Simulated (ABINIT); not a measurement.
# Single-point calculation of C

- system: C (P-3m1, 4 atoms in the cell)
- method: Kohn-Sham DFT of a periodic cell, PBE, JTH PAW PBE v2.0, no spin polarisation (ABINIT 10.8.3)

The structure derives from a Materials Project entry.

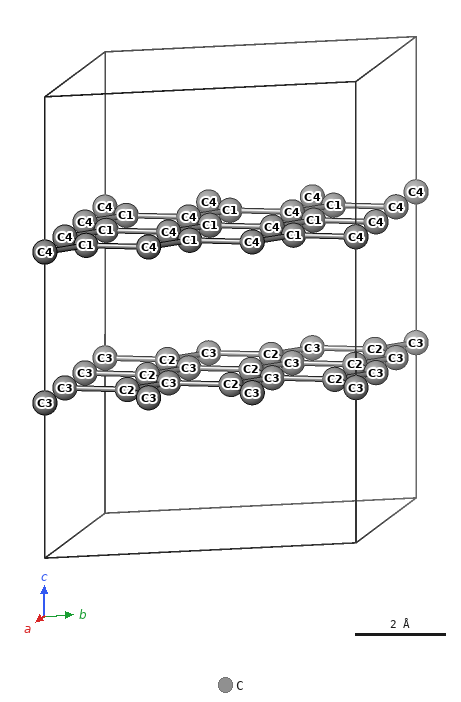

The structure (ball-and-stick view of the 3 × 3 repeat of the cell, with the vacuum cut short, seen slightly off an axis; atoms are numbered from 1 in the order of the input). An atom can appear more than once, as a periodic image.

### Input file
```
# Pseudopotentials
pp_dirpath "./"
pseudos "C.GGA_PBE-JTH.xml"

# Structure
acell 2.456227506 2.456227506 24.1339601687 Angstrom
rprim
     1.0000000000     0.0000000000     0.0000000000
    -0.5000000000     0.8660254038     0.0000000000
     0.0000000000     0.0000000000     1.0000000000
ntypat 1
znucl 6
natom 4
typat 1 1 1 1
xred
     0.6666666667     0.3333333333     0.5704754400
     0.3333333333     0.6666666667     0.4295245600
     0.0000000000     0.0000000000     0.4295312300
     0.0000000000     0.0000000000     0.5704687700

# Plane-wave basis
ecut 19.0
pawecutdg 38.0
pawxcdev 0
pawovlp 30

# k points
kptopt 1
ngkpt 12 12 2
nshiftk 1
shiftk 0.0 0.0 0.0

# Exchange and correlation
ixc 11

# Bands and occupations
nband 12
occopt 3
tsmear 0.00183747

# SCF cycle
nstep 100
tolvrs 1.0e-9

# Output
iomode 3
prtwf 0
prtden 0
prteig 0
prtebands 0
enunit 2
```

Hardware: 1 thread of Arm Neoverse V2, 24 GiB of memory available, shared host.

Launch command:
```bash
abinit run.abi > log 2>&1
```

### Log
```
.Version 10.8.3 of ABINIT
 Symmetries : space group P-3 m 1 (#164); Bravais hP (primitive hexag.)
================================================================================
 Values of the parameters that define the memory need of the present run
     intxc =       0    ionmov =       0      iscf =      17    lmnmax =       8
     lnmax =       4     mgfft =     180  mpssoang =       2    mqgrid =   12656
     natom =       4  nloc_mem =       2    nspden =       1   nspinor =       1
    nsppol =       1      nsym =      12    n1xccc =       1    ntypat =       1
    occopt =       3   xclevel =       2
       mpw =        3422          nfft =       72000          nkpt =          38
 PAW method is used; the additional fine FFT grid is defined by:
   mgfftf=       256    nfftf =    186624
================================================================================
================================================================================

--------------------------------------------------------------------------------
------------- Echo of variables that govern the present computation ------------
--------------------------------------------------------------------------------
 -outvars: echo values of preprocessed input variables --------
            acell      4.6415972893E+00  4.6415972893E+00  4.5606575052E+01 Bohr
              amu      1.20110000E+01
             ecut      1.90000000E+01 Hartree
           enunit           2
              ixc          11
         kptrlatt       12    0    0      0   12    0      0    0    2
          kptrlen      5.56991675E+01
            natom           4
            nband          12
            ngfft          20      20     180
          ngfftdg          27      27     256
             nkpt          38
            nstep         100
             nsym          12
           ntypat           1
           occopt           3
        pawecutdg      3.80000000E+01 Hartree
          pawovlp      3.0000000000E+01
         pawxcdev           0
           prtden           0
        prtebands           0
           prteig           0
            prtwf           0
            rprim      1.0000000000E+00  0.0000000000E+00  0.0000000000E+00
                      -5.0000000000E-01  8.6602540380E-01  0.0000000000E+00
                       0.0000000000E+00  0.0000000000E+00  1.0000000000E+00
          spgroup         164
           tolvrs      1.00000000E-09
           tsmear      1.83747000E-03 Hartree
            typat      1  1  1  1
           useylm           1
           xangst      1.2281137530E+00  7.0905180590E-01  1.3767831546E+01
                      -2.8045122815E-16  1.4181036118E+00  1.0366128623E+01
                       2.2724669424E-17  3.9360282028E-17  1.0366289596E+01
                       2.2724669424E-17  3.9360282028E-17  1.3767670573E+01
            xcart      2.3207986446E+00  1.3399137222E+00  2.6017430970E+01
                      -5.2997601288E-16  2.6798274445E+00  1.9589144082E+01
                       4.2943401513E-17  7.4380153272E-17  1.9589448278E+01
                       4.2943401513E-17  7.4380153272E-17  2.6017126774E+01
             xred      6.6666666667E-01  3.3333333333E-01  5.7047544000E-01
                       3.3333333333E-01  6.6666666667E-01  4.2952456000E-01
                       1.8503717077E-17  1.8503717077E-17  4.2953123000E-01
                       1.8503717077E-17  1.8503717077E-17  5.7046877000E-01
            znucl        6.00000

================================================================================

 chkinp: Checking input parameters for consistency.

================================================================================
== DATASET  1 ==================================================================

--- !DatasetInfo
iteration_state: {dtset: 1, }
dimensions: {natom: 4, nkpt: 38, mband: 12, nsppol: 1, nspinor: 1, nspden: 1, mpw: 3422, }
cutoff_energies: {ecut:  19.0, pawecutdg:  38.0, }
electrons: {nelect:   1.60000000E+01, charge:   0.00000000E+00, occopt:   3.00000000E+00, tsmear:   1.83747000E-03, }
meta: {optdriver: 0, ionmov: 0, optcell: 0, iscf: 17, paral_kgb: 0, }
...

 Exchange-correlation functional for the present dataset will be:
  GGA: Perdew-Burke-Ernzerhof functional - ixc=11
  J.P.Perdew, K.Burke, M.Ernzerhof, PRL 77, 3865 (1996)

 Real(R)+Recip(G) space primitive vectors, cartesian coordinates (Bohr,Bohr^-1):
 R(1)=  4.6415973  0.0000000  0.0000000  G(1)=  0.2154431  0.1243861  0.0000000
 R(2)= -2.3207986  4.0197412  0.0000000  G(2)=  0.0000000  0.2487722  0.0000000
 R(3)=  0.0000000  0.0000000 45.6065751  G(3)=  0.0000000  0.0000000  0.0219267
 Unit cell volume ucvol=  8.5092838E+02 bohr^3
 Angles (23,13,12)=  9.00000000E+01  9.00000000E+01  1.20000000E+02 degrees

 Coarse grid specifications (used for wave-functions):

 getcut: wavevector=  0.0000  0.0000  0.0000  ngfft=  20  20 180
         ecut(hartree)=     19.000   => boxcut(ratio)=   2.01142

 Fine grid specifications (used for densities):

 getcut: wavevector=  0.0000  0.0000  0.0000  ngfft=  27  27 256
         ecut(hartree)=     38.000   => boxcut(ratio)=   2.02058

--- Pseudopotential description ------------------------------------------------
- pspini: atom type   1  psp file is ./C.GGA_PBE-JTH.xml
 Pseudopotential format is: paw10
 basis_size (lnmax)=  4 (lmn_size=  8), orbitals=   0   0   1   1
 Spheres core radius: rc_sph= 1.50736703
 Shapefunction is SIN type: shapef(r)=[sin(pi*r/rshp)/(pi*r/rshp)]**2
 Radius for shape functions =  1.30052589
 Compensation charge density is not taken into account in XC energy/potential

   2.79953365E+02                                ecore*ucvol(ha*bohr**3)
--------------------------------------------------------------------------------

================================================================================

--- !BeginCycle
iteration_state: {dtset: 1, }
solver: {iscf: 17, nstep: 100, nline: 4, wfoptalg: 10, }
tolerances: {tolvrs: 1.00E-09, }
...

     iter   Etot(hartree)      deltaE(h)  residm     nres2
 ETOT  1  -23.039904585531    -2.304E+01 5.306E-02 1.844E+01
 ETOT  2  -23.002723921263     3.718E-02 3.861E-03 2.111E+00
 ETOT  3  -22.991007930920     1.172E-02 1.800E-02 8.859E-02
 ETOT  4  -22.990284506262     7.234E-04 3.160E-03 1.752E-02
 ETOT  5  -22.989921256960     3.632E-04 1.577E-03 8.505E-03
 ETOT  6  -22.989471836621     4.494E-04 9.057E-04 4.015E-03
 ETOT  7  -22.989375681715     9.615E-05 5.239E-04 2.692E-03
 ETOT  8  -22.989295404032     8.028E-05 2.328E-03 1.541E-03
 ETOT  9  -22.989272462131     2.294E-05 1.329E-03 9.402E-04
 ETOT 10  -22.989239449340     3.301E-05 1.070E-03 6.046E-04
 ETOT 11  -22.989237604617     1.845E-06 4.110E-04 4.313E-04
 ETOT 12  -22.989220867170     1.674E-05 9.902E-04 2.958E-04
 ETOT 13  -22.989206258556     1.461E-05 9.685E-04 2.376E-04
 ETOT 14  -22.989178601226     2.766E-05 2.942E-04 1.743E-04
 ETOT 15  -22.989163381766     1.522E-05 1.645E-04 1.477E-04
 ETOT 16  -22.989139541628     2.384E-05 1.495E-04 1.173E-04
 ETOT 17  -22.989132406015     7.136E-06 1.057E-04 1.063E-04
 ETOT 18  -22.989126135460     6.271E-06 6.855E-05 9.744E-05
 ETOT 19  -22.989120498031     5.637E-06 3.304E-05 8.733E-05
 ETOT 20  -22.989114461824     6.036E-06 2.654E-05 7.599E-05
 ETOT 21  -22.989092651814     2.181E-05 6.400E-05 3.272E-05
 ETOT 22  -22.989085328085     7.324E-06 5.833E-05 1.427E-05
 ETOT 23  -22.989079508416     5.820E-06 6.718E-05 2.065E-06
 ETOT 24  -22.989078958233     5.502E-07 5.616E-05 6.705E-07
 ETOT 25  -22.989078888253     6.998E-08 5.332E-05 6.631E-07
 ETOT 26  -22.989078940895    -5.264E-08 3.725E-05 6.306E-07
 ETOT 27  -22.989078852123     8.877E-08 4.260E-05 4.576E-07
 ETOT 28  -22.989078857121    -4.998E-09 2.709E-05 3.800E-07
 ETOT 29  -22.989078912872    -5.575E-08 1.999E-05 6.040E-07
 ETOT 30  -22.989078942407    -2.954E-08 3.644E-05 2.428E-07
 ETOT 31  -22.989079071471    -1.291E-07 1.350E-05 1.484E-07
 ETOT 32  -22.989079040782     3.069E-08 1.588E-05 6.920E-08
 ETOT 33  -22.989078995160     4.562E-08 3.268E-06 4.526E-08
 ETOT 34  -22.989079052062    -5.690E-08 3.351E-06 1.274E-07
 ETOT 35  -22.989079085749    -3.369E-08 9.568E-07 1.519E-07
 ETOT 36  -22.989079012606     7.314E-08 3.754E-06 1.243E-08
 ETOT 37  -22.989079008213     4.393E-09 6.784E-07 2.916E-09
 ETOT 38  -22.989079007823     3.894E-10 1.546E-06 5.298E-10

 At SCF step   38       nres2   =  5.30E-10 < tolvrs=  1.00E-09 =>converged.

 Cartesian components of stress tensor (hartree/bohr^3)
  sigma(1 1)= -4.27972372E-05  sigma(3 2)=  0.00000000E+00
  sigma(2 2)= -4.27972372E-05  sigma(3 1)=  0.00000000E+00
  sigma(3 3)= -1.31306981E-05  sigma(2 1)=  0.00000000E+00

--- !ResultsGS
iteration_state: {dtset: 1, }
comment   : Summary of ground state results
lattice_vectors:
- [  4.6415973,   0.0000000,   0.0000000, ]
- [ -2.3207986,   4.0197412,   0.0000000, ]
- [  0.0000000,   0.0000000,  45.6065751, ]
lattice_lengths: [   4.64160,    4.64160,   45.60658, ]
lattice_angles: [ 90.000,  90.000, 120.000, ] # degrees, (23, 13, 12)
lattice_volume:   8.5092838E+02
convergence: {deltae:  3.894E-10, res2:  5.298E-10, residm:  1.546E-06, diffor: null, }
etotal    :  -2.29890790E+01
entropy   :   0.00000000E+00
fermie    :  -6.11386416E-02
cartesian_stress_tensor: # hartree/bohr^3
- [ -4.27972372E-05,   0.00000000E+00,   0.00000000E+00, ]
- [  0.00000000E+00,  -4.27972372E-05,   0.00000000E+00, ]
- [  0.00000000E+00,   0.00000000E+00,  -1.31306981E-05, ]
pressure_GPa:   9.6820E-01
xred      :
- [  6.6667E-01,   3.3333E-01,   5.7048E-01,  C]
- [  3.3333E-01,   6.6667E-01,   4.2952E-01,  C]
- [  1.8504E-17,   1.8504E-17,   4.2953E-01,  C]
- [  1.8504E-17,   1.8504E-17,   5.7047E-01,  C]
cartesian_forces: # hartree/bohr
- [ -6.96134125E-28,  -4.01913224E-28,   1.19716103E-03, ]
- [  2.32044708E-28,   1.33971075E-28,  -1.19716103E-03, ]
- [ -2.32044708E-28,  -1.20573967E-27,  -6.27803673E-04, ]
- [  6.96134125E-28,   1.47368182E-27,   6.27803673E-04, ]
force_length_stats: {min:   6.27803673E-04, max:   1.19716103E-03, mean:   9.12482349E-04, }
...

 Integrated electronic density in atomic spheres:
 ------------------------------------------------
 Atom  Sphere_radius  Integrated_density
    1        1.50737          2.73832927
    2        1.50737          2.73832927
    3        1.50737          2.73721992
    4        1.50737          2.73721992

================================================================================

 ----iterations are completed or convergence reached----

 Mean square residual over all n,k,spin=   68.798E-10; max=  15.463E-07
 reduced coordinates (array xred) for    4 atoms
       0.666666666667      0.333333333333      0.570475440000
       0.333333333333      0.666666666667      0.429524560000
       0.000000000000      0.000000000000      0.429531230000
       0.000000000000      0.000000000000      0.570468770000
 rms dE/dt=  2.5169E-02; max dE/dt=  5.4598E-02; dE/dt below (all hartree)
    1       0.000000000000      0.000000000000     -0.054598414165
    2      -0.000000000000      0.000000000000      0.054598414165
    3      -0.000000000000      0.000000000000      0.028631975314
    4      -0.000000000000      0.000000000000     -0.028631975314

 cartesian coordinates (angstrom) at end:
    1      1.22811375300000     0.70905180590277    13.76783154618161
    2     -0.00000000000000     1.41810361180554    10.36612862251839
    3      0.00000000000000     0.00000000000000    10.36628959603272
    4      0.00000000000000     0.00000000000000    13.76767057266728

 cartesian forces (hartree/bohr) at end:
    1     -0.00000000000000    -0.00000000000000     0.00119716102563
    2      0.00000000000000     0.00000000000000    -0.00119716102563
    3     -0.00000000000000    -0.00000000000000    -0.00062780367263
    4      0.00000000000000     0.00000000000000     0.00062780367263
 frms,max,avg= 5.5186532E-04 1.1971610E-03   0.000E+00  0.000E+00  0.000E+00 h/b

 cartesian forces (eV/Angstrom) at end:
    1     -0.00000000000000    -0.00000000000000     0.06156049508191
    2      0.00000000000000     0.00000000000000    -0.06156049508191
    3     -0.00000000000000    -0.00000000000000    -0.03228296283800
    4      0.00000000000000     0.00000000000000     0.03228296283800
 frms,max,avg= 2.8378056E-02 6.1560495E-02   0.000E+00  0.000E+00  0.000E+00 e/A
 length scales=  4.641597289262  4.641597289262 45.606575052410 bohr
              =  2.456227506000  2.456227506000 24.133960168700 angstroms
 Fermi (or HOMO) energy (hartree) =  -0.06114   Average Vxc (hartree)=  -0.13365
 Eigenvalues (hartree) for nkpt=  38  k points:
 kpt#   1, nband= 12, wtk=  0.00347, kpt=  0.0000  0.0000  0.0000 (reduced coord)
  -0.78410   -0.77917   -0.35967   -0.32652   -0.17230   -0.17230   -0.17202   -0.17202
   0.05642    0.06711    0.07816    0.10493
      occupation numbers for kpt#   1
   2.00000    2.00000    2.00000    2.00000    2.00000    2.00000    2.00000    2.00000
   0.00000    0.00000    0.00000    0.00000
 prteigrs : prtvol=0 or 1, do not print more k-points.

 Fermi (or HOMO) energy (eV) =  -1.66367   Average Vxc (eV)=  -3.63677
 Eigenvalues (   eV  ) for nkpt=  38  k points:
 kpt#   1, nband= 12, wtk=  0.00347, kpt=  0.0000  0.0000  0.0000 (reduced coord)
 -21.33637  -21.20230   -9.78725   -8.88497   -4.68854   -4.68854   -4.68077   -4.68077
   1.53519    1.82604    2.12673    2.85527
 prteigrs : prtvol=0 or 1, do not print more k-points.

--- !EnergyTerms
iteration_state     : {dtset: 1, }
comment             : Components of total free energy in Hartree
kinetic             :  1.36929016532642E+01
hartree             :  1.87823523870141E+02
xc                  : -8.59524480774906E+00
Ewald energy        :  1.68949937776667E+02
psp_core            :  3.28997565982414E-01
local_psp           : -3.88279504167011E+02
PAW spherical_terms :  3.09037044139779E+00
internal            : -2.29890176673087E+01
'-kT*entropy'       : -7.22807603470678E-05
total_energy        : -2.29890899480690E+01
total_energy_eV     : -6.25565006020505E+02
...

--- !EnergyTermsDC
iteration_state     : {dtset: 1, }
comment             : '"Double-counting" decomposition of free energy'
band_energy         : -6.37297369648314E+00
Ewald energy        :  1.68949937776667E+02
psp_core            :  3.28997565982414E-01
xc_dc               : -1.87535926078200E+02
PAW spherical_terms :  1.64095770497127E+00
internal            : -2.29890067270629E+01
'-kT*entropy'       : -7.22807603470678E-05
total_energy_dc     : -2.29890790078233E+01
total_energy_dc_eV  : -6.25564708321253E+02
...

--- !EnergyTermsWithPAWCore
iteration_state     : {dtset: 1, }
comment             : 'Components of total free energy, including PAW core contributions'
Total energy        : -1.52416758569191E+02
Total energy DC     : -1.52416747628945E+02
Total energy (eV)   : -4.14747128778668E+03
Total energy DC (eV): -4.14747099008743E+03
...

 Cartesian components of stress tensor (hartree/bohr^3)
  sigma(1 1)= -4.27972372E-05  sigma(3 2)=  0.00000000E+00
  sigma(2 2)= -4.27972372E-05  sigma(3 1)=  0.00000000E+00
  sigma(3 3)= -1.31306981E-05  sigma(2 1)=  0.00000000E+00

-Cartesian components of stress tensor (GPa)         [Pressure=  9.6820E-01 GPa]
- sigma(1 1)= -1.25913819E+00  sigma(3 2)=  0.00000000E+00
- sigma(2 2)= -1.25913819E+00  sigma(3 1)=  0.00000000E+00
- sigma(3 3)= -3.86318475E-01  sigma(2 1)=  0.00000000E+00

== END DATASET(S) ==============================================================
================================================================================

 -outvars: echo values of variables after computation  --------
            acell      4.6415972893E+00  4.6415972893E+00  4.5606575052E+01 Bohr
           etotal     -2.2989079008E+01
            fcart     -6.9613412505E-28 -4.0191322448E-28  1.1971610256E-03
                       2.3204470835E-28  1.3397107483E-28 -1.1971610256E-03
                      -2.3204470835E-28 -1.2057396734E-27 -6.2780367263E-04
                       6.9613412505E-28  1.4736818231E-27  6.2780367263E-04
            rprim      1.0000000000E+00  0.0000000000E+00  0.0000000000E+00
                      -5.0000000000E-01  8.6602540380E-01  0.0000000000E+00
                       0.0000000000E+00  0.0000000000E+00  1.0000000000E+00
           strten     -4.2797237186E-05 -4.2797237198E-05 -1.3130698076E-05
                       0.0000000000E+00  0.0000000000E+00  0.0000000000E+00
           xangst      1.2281137530E+00  7.0905180590E-01  1.3767831546E+01
                      -2.8045122815E-16  1.4181036118E+00  1.0366128623E+01
                       2.2724669424E-17  3.9360282028E-17  1.0366289596E+01
                       2.2724669424E-17  3.9360282028E-17  1.3767670573E+01
             xred      6.6666666667E-01  3.3333333333E-01  5.7047544000E-01
                       3.3333333333E-01  6.6666666667E-01  4.2952456000E-01
                       1.8503717077E-17  1.8503717077E-17  4.2953123000E-01
                       1.8503717077E-17  1.8503717077E-17  5.7046877000E-01
 Calculation completed.
```

### Key numbers

```csv
quantity,value
outcome,converged
space group (tolerance 0.01 Å),P-3m1 (164)
electrons treated,16
free energy,−625.5647 eV
Fermi energy,−1.664 eV
gap on the k-point mesh,none (metallic)
pressure,0.97 GPa
largest force (length of the vector),0.062 eV/Å
wall time,2 min
peak memory,0.16 GiB
```
